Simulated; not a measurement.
Geometry relaxation of WN

System: WN (Fm-3m, 8 atoms in the cell).
Method: DFT, PBE, plane waves, PAW, no spin polarisation.

The structure derives from a Materials Project entry. Figures and captions count atoms from 1; the log counts them from 0 in places.

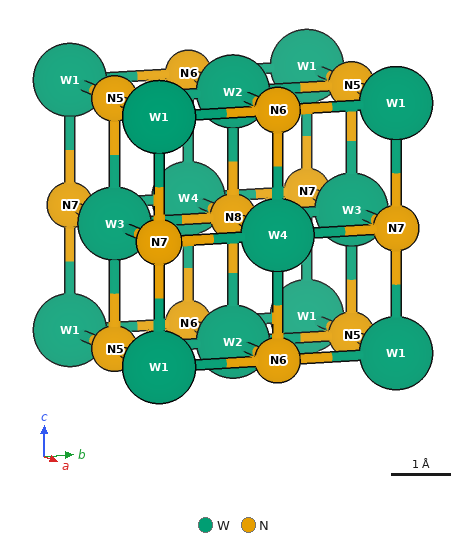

*The starting structure (ball-and-stick view of the cell of the calculation, seen slightly off an axis; atoms are numbered from 1 in the order of the input).*

### The input
```yaml
crystal:
  lattice:
    - [4.3525424946, 0.0, 0.0]
    - [0.0, -4.3525424946, 0.0]
    - [0.0, 0.0, -4.3525424946]
  atoms:
    - { symbol: W, position: [0.0, 1.0, 1.0] }
    - { symbol: W, position: [0.5, 0.5, 1.0] }
    - { symbol: W, position: [0.5, 1.0, 0.5] }
    - { symbol: W, position: [0.0, 0.5, 0.5] }
    - { symbol: "N", position: [0.5, 0.0, 0.0] }
    - { symbol: "N", position: [0.0, 0.5, 0.0] }
    - { symbol: "N", position: [0.0, 0.0, 0.5] }
    - { symbol: "N", position: [0.5, 0.5, 0.5] }
basis:
  ecutwfc: 420
kpoints:
  mp_grid: { grid: [8, 8, 8] }
hamiltonian:
  xc: pbe
scf:
  occupations: { method: gaussian, width: 0.1 }
  algorithm: direct_min
output:
  forces: true
  eigenvalues: true
  stress: true
relax:
  adjacent_minimum: "off"
  f_tol: 0.015
  max_steps: 60
  cell: { stress_tol: 0.15 }
```

Run as:
```bash
dft run input.yaml --threads 1 --pin off --max-ram 2560MiB --backend cpu --events-out ev --progress --plain --runs-dir out
```

### Log
```
Engine: dft, x86_64-unknown-linux-gnu
Pseudopotentials: kind: paw
Pseudopotential: W, paw, valence charge 14, recommended cutoff 420 eV (normal), W.paw
Pseudopotential: N, paw, valence charge 5, recommended cutoff 420 eV (normal), N.paw
Functional definition: PBE
  parameter kappa = 0.804
  parameter beta = 0.06672455060314922
  exchange = pbe_x(kappa = kappa, mu = beta*pi^2/3)
  correlation = pbe_c(beta = beta)
Crystal: 8 atoms, lattice volume = 82.457 Å³
Basis set: ecut = 420 eV, 1575 PW (Γ), exchange–correlation on 60×60×60 points (8 copies of the dense FFT grid, shifted against one another)
Bands: 46, of which v1, the nominal top of the filled ones, is band 38 counted from 1 (37 counted from 0)
Symmetry: 192 space group operations
Space group: Fm-3m (ITA 225), of the structure as read, at distance tolerance 4.4e-5 Å
k-points: 35 of 512
Non-local potential: W, projectors of the file, l = 0: 3, l = 1: 2, l = 2: 2, l = 3: 1
Non-local potential: N, projectors of the file, l = 0: 2, l = 1: 2, l = 2: 1
PAW form: soft (Blöchl's): semilocal exchange-correlation on the pseudo side does not see the compensation charge
PAW one-centre angular grid: W, 590 points (default); XC on 64 Gauss nodes
PAW one-centre angular grid: N, 110 points (default); XC on 64 Gauss nodes
Initial density: superposition of atomic densities (neutral atoms: chi_scale 0, normalization atom), corrected by the library's trained network
Initial wavefunctions: pseudopotential atomic-orbital guess
Functional: x = pbe(κ = 0.804, μ = 0.2195149727645171), c = pbe(β = 0.06672455060314922)
SCF iter   1: F=—  HF=-43072.701801 eV  |F-HF|=—  |Δ(HF+E_count)|=         —  Δρ=2.83e-3  dr2=1.78e-3  ethr=1.77e-3  ⟨swp⟩=4.9  Hψ=6176  notcnv=0
preconditioner: auto → Kerker (q_TF=auto, 2.691 Å⁻¹)  [metal: Δε(μ)=0.022 eV  Ē_g=9.018 eV  σ=0.100 eV  W_gap=0.12  n_scr=26 (ndim 8)  ℏωp=27.1 eV  f_vac=0.000  D(μ)=5.71/eV (n_scr^D=80)]
iter 2 solved again at ethr=1.11e-7 eV; its pass at ethr=2.34e-6 eV (dr2=8.45e-5 eV) is discarded
SCF iter   2: F=—  HF=-43072.706465 eV  |F-HF|=—  |Δ(HF+E_count)|=   4.66e-3  Δρ=3.84e-4  dr2=8.71e-5  ethr=1.11e-7  ⟨swp⟩=2.7  Hψ=7366  notcnv=0
SCF iter   3: F=—  HF=-43072.706449 eV  |F-HF|=—  |Δ(HF+E_count)|=   1.64e-5  Δρ=1.78e-4  dr2=1.99e-5  ethr=1.11e-7  ⟨swp⟩=3.1  Hψ=4197  notcnv=0
SCF iter   4: F=-43072.706440 eV  HF=-43072.706440 eV  |F-HF|=7.52e-9  |Δ(HF+E_count)|=   8.56e-6  Δρ=4.23e-6  dr2=9.64e-9  ethr=2.61e-8  ⟨swp⟩=2.0  Hψ=2968  notcnv=0
the search or the solves at the SCF's close seem to have found levels that the self-consistency loop had missed (the run counts 1). By its estimate they hold under 1e-12 electrons; where the run keeps them, the occupations were computed again with them
SCF 1 converged in 4 iterations: F = -43072.706440 eV  dr2 = 9.64e-9
  Residual-converged pass: ⟨swp⟩=4.6  Hψ=4725  notcnv=0  max |occ|·‖R‖ = 6.7e-6 eV (tolerance 6.7e-6 eV)  dr2=4.65e-8  dr2_onsite=2.61e-9  max |Δocc| = 4.0e-7
  greatest PAW one-centre occupation: 0.999 electrons in one spin orbital (limit 2), on the W atom at site 3 (counted from 0), in its partial waves of l = 0
relax step   1: F+E_penalty+E_count = -43072.70643999 eV  Δ(F+E_penalty+E_count) = +0.000e0 eV  max|allowed force component| = 4.178e-29 eV/Å  Δτ_max = 0.0000 Å  P = +0.013 GPa  Ω = 82.457 Å³  (4 SCF iters, dr2 threshold 1.00e-7 eV, accepted)
Initial density: handed on by an earlier stage of this run
Initial wavefunctions: pseudopotential atomic-orbital guess (no wavefunctions were taken with the density)
iter 1 solved again at ethr=8.39e-7 eV; its pass at ethr=1.00e-1 eV (dr2=6.38e-4 eV) is discarded
SCF iter   1: F=—  HF=-43072.706439 eV  |F-HF|=—  |Δ(HF+E_count)|=         —  Δρ=1.22e-5  dr2=1.34e-7  ethr=8.39e-7  ⟨swp⟩=11.6  Hψ=12346  notcnv=3
preconditioner: auto → Kerker (q_TF=auto, 2.691 Å⁻¹)  [metal: Δε(μ)=0.023 eV  Ē_g=9.017 eV  σ=0.100 eV  W_gap=0.13  n_scr=26 (ndim 8)  ℏωp=27.1 eV  f_vac=0.000  D(μ)=5.71/eV (n_scr^D=80)]
SCF iter   2: F=—  HF=-43072.706440 eV  |F-HF|=—  |Δ(HF+E_count)|=   1.02e-6  Δρ=1.53e-5  dr2=2.34e-7  ethr=1.77e-10  ⟨swp⟩=5.6  Hψ=5404  notcnv=0
iter 3 solved again at ethr=1.36e-11 eV; its pass at ethr=1.77e-10 eV (dr2=1.04e-8 eV) is discarded
SCF iter   3: F=—  HF=-43072.706440 eV  |F-HF|=—  |Δ(HF+E_count)|=   5.54e-8  Δρ=3.58e-6  dr2=1.13e-8  ethr=1.36e-11  ⟨swp⟩=2.9  Hψ=6624  notcnv=0
SCF iter   4: F=-43072.706440 eV  HF=-43072.706440 eV  |F-HF|=1.75e-10  |Δ(HF+E_count)|=   3.48e-9  Δρ=5.35e-7  dr2=1.83e-10  ethr=1.36e-11  ⟨swp⟩=2.0  Hψ=2968  notcnv=0
SCF 2 converged in 4 iterations: F = -43072.706440 eV  dr2 = 1.83e-10
  Residual-converged pass: ⟨swp⟩=3.8  Hψ=4215  notcnv=0  max |occ|·‖R‖ = 5.6e-7 eV (tolerance 5.7e-7 eV)  dr2=2.18e-10  dr2_onsite=1.58e-11  max |Δocc| = 3.7e-11
relax step   2: F+E_penalty+E_count = -43072.70644004 eV  Δ(F+E_penalty+E_count) = -4.591e-8 eV  max|allowed force component| = 5.583e-29 eV/Å  Δτ_max = 0.0000 Å  P = +0.013 GPa  Ω = 82.457 Å³  stress off target by 1.30e-2 GPa  SCF on the basis re-selected at this cell (its energy is not comparable with the rows above)  (4 SCF iters)
basis re-selected at this cell: Δ(F+E_penalty+E_count) = -4.591e-8 eV, ΔP = -0.000 GPa vs the last step (what re-selecting the basis moved, of the pressure what is left beyond the Pulay correction that the steps carried, after the strain that the cell walked since its last selection, with what the two solves' SCF thresholds leave and, on support functions, any second-order correction that the steps lacked; it is no measure of the basis error at this ecutwfc). This SCF's stress stands 1.30e-2 GPa from its target on what of the cell is left free (relax.cell.stress_tol is 1.50e-1 GPa) and its largest allowed force component is 5.58e-29 eV/Å (relax.f_tol is 1.50e-2 eV/Å): within both
SCF converged after 4 iterations
Stability not checked: this state was not tested for a lower state beside it, because a direct minimisation reached the state, and no test of it is asked (direct_minimisation; see scf.lower_state_search)
Free energy (F): -43072.706440 eV
Harris-Foulkes:  -43072.706440 eV  (|F-HF|=1.75e-10)
Internal energy: -43072.677881 eV  (E = F + TS)
E sigma→0 (E₀):  -43072.692160 eV
Entropy (-TS):   -0.028559 eV (-3.570 meV/atom)
Fermi energy:    22.797590 eV
--- Per-component energies (eV) ---
  E_band       = -177.970448
  E_kinetic    = 2339.770584
  E_local      = -2766.790559  (includes V_loc(G=0)·N_el)
  E_nonlocal   = 185.672351
  E_hartree    = 952.729063
  E_xc         = -1310.013166
  E_vxc        = -1263.834285  (∫ρ·V_xc dr)
  E_paw        = -34760.231661  (= ΣΔE_a)
  E_vpaw       = -578.247626  (= ΣTr[D̂ρ^β])
  E_aug_tail   = 0.000261  (compensation charges beyond the density's cutoff)
  E_ewald      = -7713.814753
  E_smearing   = -0.028559  (= −TS)
  E_closure    = 0.000000  (closes the sum)
  Σ components = -43072.706440   (vs F -43072.706440, Δ=0.00e0)
--- Forces (eV/Å), atoms counted from 1 ---
  atom   1  W      0.00000000    -0.00000000     0.00000000
  atom   2  W     -0.00000000    -0.00000000    -0.00000000
  atom   3  W     -0.00000000    -0.00000000    -0.00000000
  atom   4  W      0.00000000    -0.00000000    -0.00000000
  atom   5  N      0.00000000    -0.00000000     0.00000000
  atom   6  N      0.00000000    -0.00000000     0.00000000
  atom   7  N      0.00000000     0.00000000     0.00000000
  atom   8  N      0.00000000     0.00000000     0.00000000
  max |Σ_I F_I| component: 5.02e-29 eV/Å
--- Stress (GPa, compression-positive) ---
        0.012960      -0.000000       0.000000
        0.000000       0.012960       0.000000
        0.000000      -0.000000       0.012960
  P = ⅓ Tr σ = 0.0130 GPa (0.130 kbar)
--- Band table (eV; the first three rows and the last of 35) ---
  k-point 0: bands = ["-52.9145", "-52.8589", "-52.8589", "-52.8589", "-17.5158", "-17.5158", "-17.5158", "-17.1700", "-17.1700", "-17.1700", "-17.1700", "-17.1700", "-17.1700", "-16.9444", "-16.9444", "-16.9444", "3.4406", "4.8080", "4.8080", "4.8080", "15.5317", "15.5317", "15.5317", "16.5587", "16.5587", "16.5587", "17.7632", "17.7632", "17.7632", "17.7632", "17.7632", "17.7632", "18.7019", "18.7019", "18.7019", "19.6588", "19.6588", "19.6588", "21.5793", "21.5793", "23.4420", "23.4420", "23.4420", "24.1474", "24.7798", "24.7798"]
  k-point 1: bands = ["-52.9124", "-52.8610", "-52.8589", "-52.8589", "-17.5030", "-17.5030", "-17.4969", "-17.1835", "-17.1835", "-17.1722", "-17.1722", "-17.1616", "-17.1616", "-16.9692", "-16.9531", "-16.9531", "3.5606", "4.8476", "4.8922", "4.8922", "15.2206", "15.5016", "15.5016", "16.2344", "16.2344", "16.6458", "17.1879", "17.1879", "17.6702", "17.7092", "17.7092", "18.2920", "18.2920", "18.3167", "18.3167", "19.4884", "20.2295", "20.2295", "21.6397", "22.4397", "23.3574", "23.9085", "23.9085", "24.5791", "24.5791", "24.6120"]
  k-point 2: bands = ["-52.9064", "-52.8670", "-52.8588", "-52.8588", "-17.4662", "-17.4662", "-17.4418", "-17.2217", "-17.2217", "-17.1772", "-17.1772", "-17.1373", "-17.1373", "-17.0385", "-16.9777", "-16.9777", "3.8879", "4.9226", "5.1072", "5.1072", "14.5636", "15.4314", "15.4314", "15.8020", "15.8020", "16.0716", "16.0716", "16.1004", "16.9025", "17.5839", "17.5839", "17.8482", "17.8482", "19.0409", "19.3203", "19.3203", "21.2273", "21.2273", "21.8152", "23.1240", "23.3039", "23.9725", "23.9725", "24.5825", "24.5825", "24.6757"]
  k-point 34: bands = ["-52.8727", "-52.8727", "-52.8727", "-52.8727", "-17.6033", "-17.6033", "-17.6033", "-17.6033", "-17.0124", "-17.0124", "-17.0124", "-17.0124", "-17.0124", "-17.0124", "-17.0124", "-17.0124", "6.4697", "6.4697", "6.4697", "6.4697", "11.8301", "11.8301", "11.8301", "11.8301", "14.6253", "14.6253", "14.6253", "14.6253", "14.6253", "14.6253", "14.6253", "14.6253", "23.3580", "23.3580", "23.3580", "23.3580", "23.3580", "23.3580", "23.3580", "23.3580", "23.8285", "23.8285", "23.8285", "23.8285", "26.3320", "26.3320"]
--- Relaxed structure (1 steps of the walk, 1 accepted, 1 SCFs on fresh bases) ---
  F+E_penalty+E_count = -43072.70644004 eV   max|allowed force component| = 5.583e-29 eV/Å   (the final SCF, on the basis selected at the relaxed cell)
  cell:  # Å, volume = 82.4573 Å³
    - [4.3525424946, 0.0, 0.0]
    - [0.0, -4.3525424946, 0.0]
    - [0.0, 0.0, -4.3525424946]
  atoms:
    - { symbol: W, position: [0.0, 1.0, 1.0] }
    - { symbol: W, position: [0.5, 0.5, 1.0] }
    - { symbol: W, position: [0.5, 1.0, 0.5] }
    - { symbol: W, position: [0.0, 0.5, 0.5] }
    - { symbol: N, position: [0.5, 0.0, 0.0] }
    - { symbol: N, position: [0.0, 0.5, 0.0] }
    - { symbol: N, position: [0.0, 0.0, 0.5] }
    - { symbol: N, position: [0.5, 0.5, 0.5] }
```

### Trajectory as extended XYZ (Å, eV, eV/Å), 2 frames, from step=1 to step=2
```
8
Lattice="4.3525 0.0000 0.0000 0.0000 -4.3525 0.0000 0.0000 0.0000 -4.3525" Properties=species:S:1:pos:R:3:forces:R:3 step=1 energy=-43072.70644 pressure_GPa=0.01
W     0.0000   -4.3525   -4.3525    0.0000   0.0000   0.0000
W     2.1763   -2.1763   -4.3525    0.0000   0.0000   0.0000
W     2.1763   -4.3525   -2.1763    0.0000   0.0000   0.0000
W     0.0000   -2.1763   -2.1763    0.0000   0.0000   0.0000
N     2.1763    0.0000    0.0000    0.0000   0.0000   0.0000
N     0.0000   -2.1763    0.0000    0.0000   0.0000   0.0000
N     0.0000    0.0000   -2.1763    0.0000   0.0000   0.0000
N     2.1763   -2.1763   -2.1763    0.0000   0.0000   0.0000
8
Lattice="4.3525 0.0000 0.0000 0.0000 -4.3525 0.0000 0.0000 0.0000 -4.3525" Properties=species:S:1:pos:R:3:forces:R:3 step=2 energy=-43072.70644 pressure_GPa=0.01
W     0.0000   -4.3525   -4.3525    0.0000   0.0000   0.0000
W     2.1763   -2.1763   -4.3525    0.0000   0.0000   0.0000
W     2.1763   -4.3525   -2.1763    0.0000   0.0000   0.0000
W     0.0000   -2.1763   -2.1763    0.0000   0.0000   0.0000
N     2.1763    0.0000    0.0000    0.0000   0.0000   0.0000
N     0.0000   -2.1763    0.0000    0.0000   0.0000   0.0000
N     0.0000    0.0000   -2.1763    0.0000   0.0000   0.0000
N     2.1763   -2.1763   -2.1763    0.0000   0.0000   0.0000
```

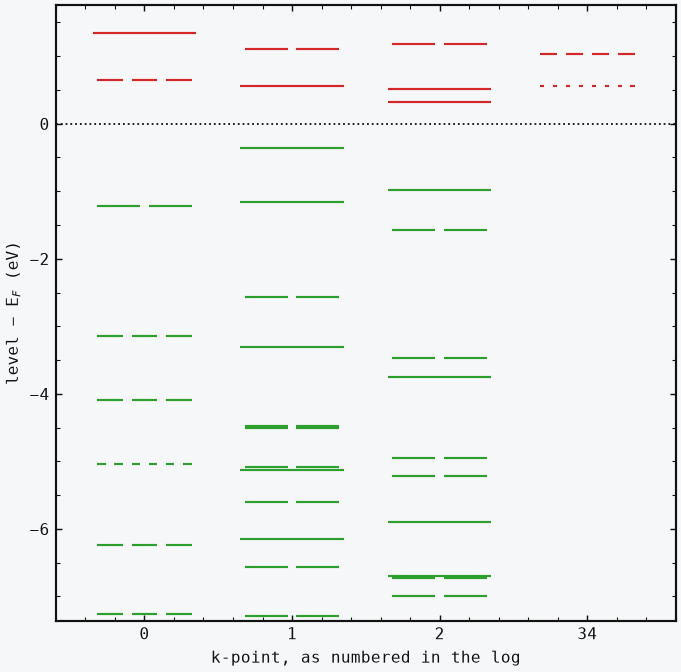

*Kohn–Sham levels near the Fermi level (dotted) at the few k-points that the log prints; levels within 0.02 eV of each other stand side by side.*

The system is metallic on the full mesh.

### Key numbers

| quantity | value |
| --- | --- |
| outcome | converged |
| space group (tolerance 0.01 Å) | Fm-3m (225) |
| electrons treated | 76 |
| free energy | −43072.7064 eV |
| Fermi energy | 22.798 eV |
| gap on the k-point mesh | none (metallic) |
| pressure | 0.01 GPa |
| final volume | 82.46 Å³ |
| largest force (length of the vector) at the end | under 0.001 eV/Å |
| final cell | a = 4.353 Å, b = 4.353 Å, c = 4.353 Å, α = 90.00°, β = 90.00°, γ = 90.00° |
| hardware | 1 thread of Intel Xeon @ 2.50GHz (Skylake/Cascade Lake), 192 GiB of memory available, shared host |
| wall time | 37 s |
| peak memory | 0.7 GiB |

Settings chosen away from the usual ones: scf.algorithm set to direct_min. Spin–orbit coupling is left out, which matters for W.
